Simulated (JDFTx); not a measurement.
# Run report: MgBr₂, geometry relaxation (part 1 of 3)

System: MgBr₂ (3 atoms in the cell).
Method: Kohn-Sham DFT of a periodic cell, PBEsol, PseudoDojo-SR-PBEsol-0.4.1-standard, no spin polarisation (JDFTx 1.7.0 (patched build)).

The structure derives from an entry of the Crystallography Open Database.

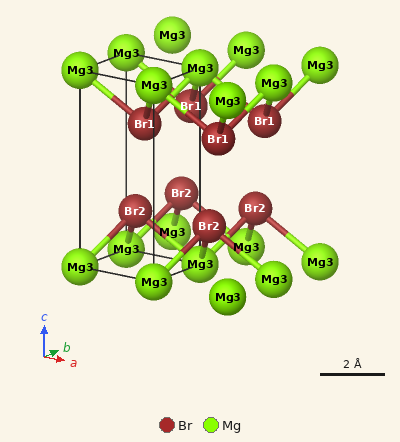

The starting structure (ball-and-stick view of the cell of the calculation, repeated 2 × 2 × 1, seen slightly off an axis; atoms are numbered from 1 in the order of the input). Near neighbours in the crystal (not all of them lie inside the picture): Br has 3 Mg at 2.70 Å; Mg has 6 Br at 2.70 Å.

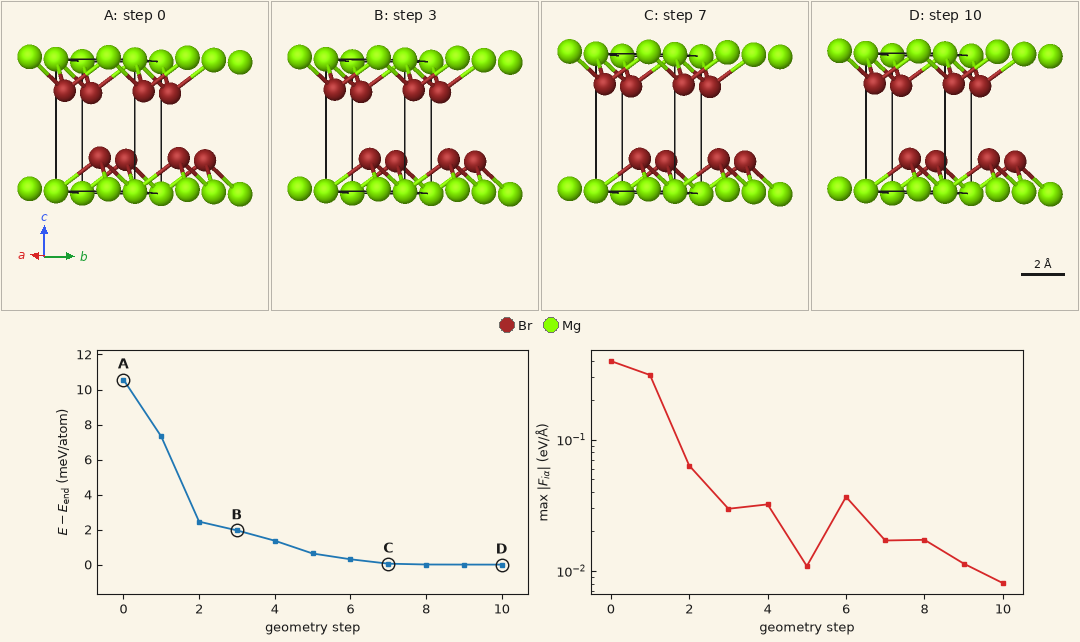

Frames of the relaxation (ball-and-stick view of the cell of the calculation, repeated 2 × 2 × 1, seen at an oblique angle) above the curves, on which the letters mark them (steps are counted from 0).

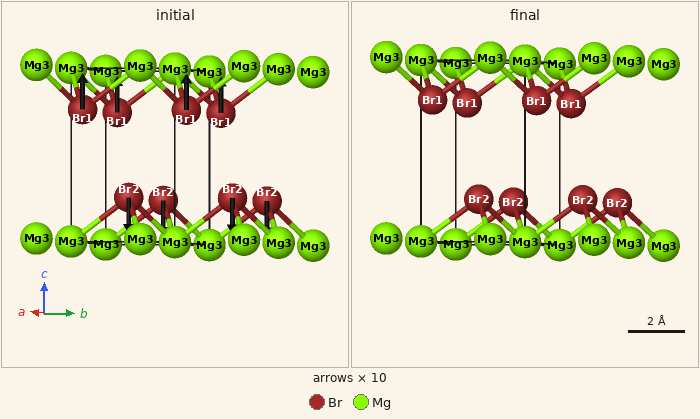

Before (left) and after (right) the relaxation, at one scale (ball-and-stick view of the cell of the calculation, repeated 2 × 2 × 1, seen at an oblique angle). The black arrows give the displacements (without the part carried along by the change of the cell), magnified 10 times. Over 10 geometry steps the energy falls by 10.6 meV per atom. The largest force component goes from 0.4 to 0.0081 eV/Å. The largest moves relative to the cell, 0.13 Å, are those of Br1 and Br2. Mg stays in place. Cell: a = b 3.810 → 3.817 Å (+0.2 %), c 6.260 → 6.545 Å (+4.6 %). Volume +5.0 %. Among the contacts that change: Br1–Mg3 2.700 → 2.669 Å. The space group stays P-3m1 (No. 164). (Atoms are counted from 1 in the order of the input.)

The input and output of the run follow.

Input file
```
lattice \
    7.1998565348    -3.5999282674     0.0000000000 \
    0.0000000000     6.2352586627     0.0000000000 \
    0.0000000000     0.0000000000    11.8296855402
coords-type Cartesian
ion Br     3.5999282678     2.0784195540     8.8722641551 1
ion Br    -0.0000000004     4.1568391087     2.9574213850 1
ion Mg     0.0000000000     0.0000000000     0.0000000000 1

ion-species pseudo/Br.upf
ion-species pseudo/Mg.upf
elec-cutoff 42 336
elec-ex-corr gga-PBEsol
kpoint-folding 6 6 4
elec-smearing Fermi 0.0018374661
elec-n-bands 18
electronic-SCF nIterations 100 energyDiffThreshold 1e-09
electronic-minimize nIterations 30 energyDiffThreshold 1e-7
forces-output-coords Cartesian
lattice-minimize nIterations 40 energyDiffThreshold 1e-6

dump-name run.$VAR
dump End Ecomponents EigStats BandEigs Kpoints Forces Stress ElecDensity Dtot KEdensity
```

Launched with:
```bash
jdftx -c 2 -i MgBr2.in -o MgBr2.out
```

What the program printed
```
*************** JDFTx 1.7.0 (patched build) ***************

Input parsed successfully to the following command list (including defaults):
[... the input with its defaults ...]

---------- Setting up symmetries ----------

Found 24 point-group symmetries of the bravais lattice
Found 12 space-group symmetries with basis
Applied RMS atom displacement 3.78839e-10 bohrs to make symmetries exact.

---------- Initializing the Grid ----------
R =
[      7.19986     -3.59993            0  ]
[            0      6.23526            0  ]
[            0            0      11.8297  ]
unit cell volume = 531.07
G =
[   0.872682   0.503843         -0  ]
[          0    1.00769          0  ]
[          0         -0   0.531137  ]
Minimum fftbox size, Smin = [  60  60  100  ]
Chosen fftbox size, S = [  60  60  100  ]

---------- Initializing tighter grid for wavefunction operations ----------
R =
[      7.19986     -3.59993            0  ]
[            0      6.23526            0  ]
[            0            0      11.8297  ]
unit cell volume = 531.07
G =
[   0.872682   0.503843         -0  ]
[          0    1.00769          0  ]
[          0         -0   0.531137  ]
Minimum fftbox size, Smin = [  44  44  72  ]
Chosen fftbox size, S = [  48  48  72  ]

---------- Exchange Correlation functional ----------
Initalized PBEsol GGA exchange.
Initalized PBEsol GGA correlation.

---------- Setting up pseudopotentials ----------
Width of ionic core gaussian charges (only for fluid interactions / plotting) set to 0

Reading pseudopotential file 'pseudo/Br.upf':
  'Br' pseudopotential, 'PBESOL' functional
  Generated using ONCVPSP code by D. R. Hamann
  7 valence electrons, 2 orbitals, 6 projectors, 1001 radial grid points, with lMax = 2
    4S    l: 0   occupation:  2.0   eigenvalue: -0.739906
    4P    l: 1   occupation:  5.0   eigenvalue: -0.288675
  Core radius for overlap checks: 1.88 bohrs.

Reading pseudopotential file 'pseudo/Mg.upf':
  'Mg' pseudopotential, 'PBESOL' functional
  Generated using ONCVPSP code by D. R. Hamann
  10 valence electrons, 3 orbitals, 4 projectors, 1001 radial grid points, with lMax = 1
    2S    l: 0   occupation:  2.0   eigenvalue: -2.925002
    2P    l: 1   occupation:  6.0   eigenvalue: -1.710720
    3S    l: 0   occupation:  2.0   eigenvalue: -0.171965
  Core radius for overlap checks: 1.50 bohrs.

Initialized 2 species with 3 total atoms.

Folded 1 k-points by 6x6x4 to 144 k-points.

---------- Setting up k-points, bands, fillings ----------
Reduced to 24 k-points under symmetry.
Computing the number of bands and number of electrons
Calculating initial fillings.
nElectrons:  24.000000   nBands: 18   nStates: 24

----- Setting up reduced wavefunction bases (one per k-point) -----
average nbasis = 6904.507 , ideal nbasis = 6904.297

---------- Setting up ewald sum ----------
Optimum gaussian width for ewald sums = 2.690133 bohr.
Real space sum over 1521 unit cells with max indices [  6  6  4  ]
Reciprocal space sum over 2873 terms with max indices [  6  6  8  ]

---------- Allocating electronic variables ----------
Initializing wave functions:  linear combination of atomic orbitals
Note: number of bands (18) exceeds available atomic orbitals (13)
Br pseudo-atom occupations:   s ( 2 )  p ( 5 )
Mg pseudo-atom occupations:   s ( 2 2 )  p ( 6 )
	FillingsUpdate:  mu: +0.210318759  nElectrons: 24.000000
LCAOMinimize: Iter:   0  F: -86.4214213178468640  |grad|_K:  3.470e-03  alpha:  1.000e+00
	FillingsUpdate:  mu: +0.185328022  nElectrons: 24.000000
LCAOMinimize: Iter:   1  F: -86.4538571324071938  |grad|_K:  1.024e-04  alpha:  6.360e-01  linmin: -3.529e-02  cgtest:  1.229e-01
LCAOMinimize: Encountered beta<0, resetting CG.
	FillingsUpdate:  mu: +0.184778392  nElectrons: 24.000000
LCAOMinimize: Iter:   2  F: -86.4538911139519826  |grad|_K:  3.548e-06  alpha:  8.339e-01  linmin:  3.683e-02  cgtest: -1.305e-01
	FillingsUpdate:  mu: +0.184793353  nElectrons: 24.000000
LCAOMinimize: Iter:   3  F: -86.4538911571696644  |grad|_K:  7.958e-07  alpha:  9.024e-01  linmin: -2.073e-05  cgtest:  9.784e-02
	FillingsUpdate:  mu: +0.184791707  nElectrons: 24.000000
LCAOMinimize: Iter:   4  F: -86.4538911589243071  |grad|_K:  8.495e-08  alpha:  7.126e-01  linmin:  6.230e-05  cgtest: -2.890e-03
LCAOMinimize: Converged (|Delta F|<1.000000e-06 for 2 iters).

--------- Lattice Minimization ---------

-------- Electronic minimization -----------
Will mix electronic density at each iteration.
	FillingsUpdate:  mu: +0.184791707  nElectrons: 24.000000
	FillingsUpdate:  mu: +0.176836428  nElectrons: 24.000000
SCF: Cycle:  0   F: -86.434534745485777   dF: +1.936e-02   |Residual|: 1.607e-01   |deigs|: 1.467e-01
	FillingsUpdate:  mu: +0.156415935  nElectrons: 24.000000
SCF: Cycle:  1   F: -86.544697000995711   dF: -1.102e-01   |Residual|: 5.257e-02   |deigs|: 2.409e-02
	FillingsUpdate:  mu: +0.149213280  nElectrons: 24.000000
SCF: Cycle:  2   F: -86.566332812086756   dF: -2.164e-02   |Residual|: 1.740e-02   |deigs|: 1.444e-02
	FillingsUpdate:  mu: +0.151780427  nElectrons: 24.000000
SCF: Cycle:  3   F: -86.567120027465023   dF: -7.872e-04   |Residual|: 5.408e-03   |deigs|: 4.601e-03
	FillingsUpdate:  mu: +0.152206826  nElectrons: 24.000000
SCF: Cycle:  4   F: -86.567224318307552   dF: -1.043e-04   |Residual|: 2.769e-03   |deigs|: 1.961e-03
	FillingsUpdate:  mu: +0.152405046  nElectrons: 24.000000
SCF: Cycle:  5   F: -86.567230961735149   dF: -6.643e-06   |Residual|: 4.868e-04   |deigs|: 6.922e-04
	FillingsUpdate:  mu: +0.152511605  nElectrons: 24.000000
SCF: Cycle:  6   F: -86.567231581685178   dF: -6.200e-07   |Residual|: 2.320e-04   |deigs|: 9.991e-05
	FillingsUpdate:  mu: +0.152483138  nElectrons: 24.000000
SCF: Cycle:  7   F: -86.567231674186544   dF: -9.250e-08   |Residual|: 1.216e-04   |deigs|: 4.784e-05
	FillingsUpdate:  mu: +0.152497397  nElectrons: 24.000000
SCF: Cycle:  8   F: -86.567231696311310   dF: -2.212e-08   |Residual|: 1.644e-05   |deigs|: 1.486e-05
	FillingsUpdate:  mu: +0.152499977  nElectrons: 24.000000
SCF: Cycle:  9   F: -86.567231699634405   dF: -3.323e-09   |Residual|: 9.425e-06   |deigs|: 7.514e-06
	FillingsUpdate:  mu: +0.152499406  nElectrons: 24.000000
SCF: Cycle: 10   F: -86.567231700678121   dF: -1.044e-09   |Residual|: 3.478e-06   |deigs|: 5.674e-06
	FillingsUpdate:  mu: +0.152498902  nElectrons: 24.000000
SCF: Cycle: 11   F: -86.567231700963077   dF: -2.850e-10   |Residual|: 1.047e-06   |deigs|: 4.913e-06
	FillingsUpdate:  mu: +0.152498789  nElectrons: 24.000000
SCF: Cycle: 12   F: -86.567231701063960   dF: -1.009e-10   |Residual|: 7.302e-07   |deigs|: 1.234e-05
SCF: Converged (|Delta E|<1.000000e-09 for 2 iters).

Setting wave functions to eigenvectors of Hamiltonian
# Lattice vectors:
R =
[      7.19986     -3.59993            0  ]
[            0      6.23526            0  ]
[            0            0      11.8297  ]
unit cell volume = 531.07

# Strain tensor in Cartesian coordinates:
[            0            0            0  ]
[            0            0            0  ]
[            0            0            0  ]

# Stress tensor in Cartesian coordinates [Eh/a0^3]:
[  2.09236e-05            0            0  ]
[            0  2.09236e-05            0  ]
[            0            0   5.2127e-05  ]

# Ionic positions in cartesian coordinates:
ion Br   3.599928267400001   2.078419554233334   8.872264155116667 1
ion Br   0.000000000000000   4.156839108466667   2.957421385016667 1
ion Mg   0.000000000000000   0.000000000000000  -0.000000000033333 1

# Forces in Cartesian coordinates:
force Br  -0.000000000000000  -0.000000000000000   0.007735344046555 1
force Br  -0.000000000000000  -0.000000000000000  -0.007735344046553 1
force Mg  -0.000000000000000   0.000000000000000  -0.000000000000000 1

# Energy components:
   Eewald =      -44.9801513105010784
       EH =       30.6656244257917798
     Eloc =      -87.4681200606192988
      Enl =      -13.6457999137936508
      Exc =      -18.1196795992395892
 Exc_core =        4.3349430969936691
       KE =       42.6459516603041919
-------------------------------------
     Etot =      -86.5672317010639603
       TS =        0.0000000000000039
-------------------------------------
        F =      -86.5672317010639603

LatticeMinimize: Iter:   0  F: -86.567231701063960  |grad|_K:  1.162e-02

#--- Lowdin population analysis ---
# oxidation-state Br -0.597 -0.597
# oxidation-state Mg +1.400

-------- Electronic minimization -----------
Will mix electronic density at each iteration.
	FillingsUpdate:  mu: +0.152498789  nElectrons: 24.000000
	FillingsUpdate:  mu: +0.152658272  nElectrons: 24.000000
SCF: Cycle:  0   F: -86.567357534397871   dF: -1.540e-06   |Residual|: 7.976e-04   |deigs|: 8.251e-06
	FillingsUpdate:  mu: +0.152690582  nElectrons: 24.000000
SCF: Cycle:  1   F: -86.567360546754330   dF: -3.012e-06   |Residual|: 3.873e-04   |deigs|: 9.209e-05
	FillingsUpdate:  mu: +0.152699174  nElectrons: 24.000000
SCF: Cycle:  2   F: -86.567361607910414   dF: -1.061e-06   |Residual|: 1.301e-04   |deigs|: 8.730e-05
	FillingsUpdate:  mu: +0.152686736  nElectrons: 24.000000
SCF: Cycle:  3   F: -86.567361620946471   dF: -1.304e-08   |Residual|: 6.812e-05   |deigs|: 9.664e-06
	FillingsUpdate:  mu: +0.152671395  nElectrons: 24.000000
SCF: Cycle:  4   F: -86.567361635573150   dF: -1.463e-08   |Residual|: 2.434e-05   |deigs|: 1.664e-05
	FillingsUpdate:  mu: +0.152673960  nElectrons: 24.000000
SCF: Cycle:  5   F: -86.567361636574731   dF: -1.002e-09   |Residual|: 1.186e-05   |deigs|: 2.252e-06
	FillingsUpdate:  mu: +0.152671892  nElectrons: 24.000000
SCF: Cycle:  6   F: -86.567361637048293   dF: -4.736e-10   |Residual|: 3.945e-06   |deigs|: 3.628e-06
	FillingsUpdate:  mu: +0.152671747  nElectrons: 24.000000
SCF: Cycle:  7   F: -86.567361637118353   dF: -7.006e-11   |Residual|: 1.638e-06   |deigs|: 9.716e-07
SCF: Converged (|Delta E|<1.000000e-09 for 2 iters).

Setting wave functions to eigenvectors of Hamiltonian
LatticeMinimize: 	Wolfe criterion not satisfied: alpha: 1  (E-E0)/|gdotd0|: -0.961616  gdotd/gdotd0: 0.923636 (taking cubic step)

-------- Electronic minimization -----------
Will mix electronic density at each iteration.
	FillingsUpdate:  mu: +0.152671747  nElectrons: 24.000000
	FillingsUpdate:  mu: +0.153003903  nElectrons: 24.000000
SCF: Cycle:  0   F: -86.567574363323985   dF: -6.666e-06   |Residual|: 1.683e-03   |deigs|: 1.512e-05
	FillingsUpdate:  mu: +0.153066484  nElectrons: 24.000000
SCF: Cycle:  1   F: -86.567586181560301   dF: -1.182e-05   |Residual|: 7.693e-04   |deigs|: 1.845e-04
	FillingsUpdate:  mu: +0.153083427  nElectrons: 24.000000
SCF: Cycle:  2   F: -86.567590188612229   dF: -4.007e-06   |Residual|: 2.509e-04   |deigs|: 1.578e-04
	FillingsUpdate:  mu: +0.153053281  nElectrons: 24.000000
SCF: Cycle:  3   F: -86.567590165706306   dF: +2.291e-08   |Residual|: 1.104e-04   |deigs|: 2.191e-05
	FillingsUpdate:  mu: +0.153040462  nElectrons: 24.000000
SCF: Cycle:  4   F: -86.567590266943995   dF: -1.012e-07   |Residual|: 5.631e-05   |deigs|: 4.537e-05
	FillingsUpdate:  mu: +0.153041745  nElectrons: 24.000000
SCF: Cycle:  5   F: -86.567590272417348   dF: -5.473e-09   |Residual|: 2.450e-05   |deigs|: 7.155e-06
	FillingsUpdate:  mu: +0.153039833  nElectrons: 24.000000
SCF: Cycle:  6   F: -86.567590273000931   dF: -5.836e-10   |Residual|: 9.174e-06   |deigs|: 3.065e-06
	FillingsUpdate:  mu: +0.153038863  nElectrons: 24.000000
SCF: Cycle:  7   F: -86.567590273320036   dF: -3.191e-10   |Residual|: 3.327e-06   |deigs|: 1.280e-06
SCF: Converged (|Delta E|<1.000000e-09 for 2 iters).

Setting wave functions to eigenvectors of Hamiltonian
# Lattice vectors:
R =
[       7.1962      -3.5981            0  ]
[            0      6.23209            0  ]
[            0            0      11.8147  ]
unit cell volume = 529.858

# Strain tensor in Cartesian coordinates:
[ -0.000508267            0            0  ]
[            0 -0.000508267            0  ]
[            0            0  -0.00126603  ]

# Stress tensor in Cartesian coordinates [Eh/a0^3]:
[  1.26696e-05            0            0  ]
[            0  1.26696e-05            0  ]
[            0            0  3.53516e-05  ]

# Ionic positions in cartesian coordinates:
ion Br   3.598098542717158   2.077363162195172   8.884214741522626 1
ion Br   0.000000000000000   4.154726324390344   2.930494010301947 1
ion Mg   0.000000000000000   0.000000000000000  -0.000000000033291 1

# Forces in Cartesian coordinates:
force Br   0.000000000000000   0.000000000000000   0.006050529394004 1
force Br   0.000000000000000   0.000000000000000  -0.006050529394004 1
force Mg  -0.000000000000000   0.000000000000000  -0.000000000000000 1

# Energy components:
   Eewald =      -44.8500124200243633
       EH =       30.8127223374978136
     Eloc =      -87.7530275196745890
      Enl =      -13.6456386681321060
      Exc =      -18.1240360362454247
 Exc_core =        4.3349431156009430
       KE =       42.6574589176576850
-------------------------------------
     Etot =      -86.5675902733200360
       TS =        0.0000000000000039
-------------------------------------
        F =      -86.5675902733200360

LatticeMinimize: Iter:   1  F: -86.567590273320036  |grad|_K:  8.941e-03  alpha:  3.000e+00  linmin: -4.180e-01

#--- Lowdin population analysis ---
# oxidation-state Br -0.598 -0.598
# oxidation-state Mg +1.402
```
